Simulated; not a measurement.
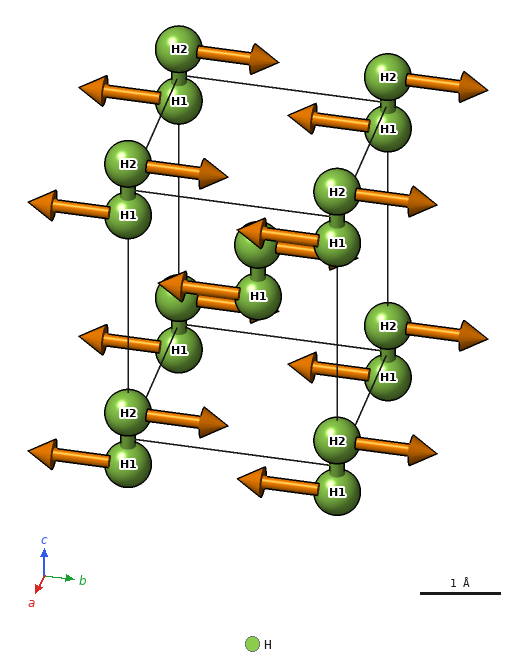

Normal modes of a crystal of H relaxed at 1 GPa, space group I4/mmm (No. 139), at the zone centre. The optical levels lie at 233 (×2), 4080 cm⁻¹. One mode is drawn. The orange arrows give the relative displacements of the atoms. A ball-and-stick model of the conventional cell (2 times the calculation's cell), seen from a free direction. Lengths and directions refer to the drawn axes.

These are results of DFT LDA, scalar-relativistic, plane waves, PAW, not measurements. (plane-wave cutoff 420 eV; k-point mesh 12 × 12 × 12; occupations fixed; target pressure 1 GPa; no spin polarisation)

Frequencies are those without the non-analytic (LO–TO) term.

To which level does it belong?

The level at 233 cm⁻¹. This is the E_g mode (doubly degenerate; one member of the set is drawn), the lowest optical level, Raman-active by symmetry. All motion is along b; atoms of one kind move against one another, with no net shift of their sublattice; the H–H bond lengths don't change to first order, so for these it is a bending, tilting or sliding motion.

The LDA phonon run behind this took 5.2 s (wall time) on one thread (processor not recorded). The program was a development build.
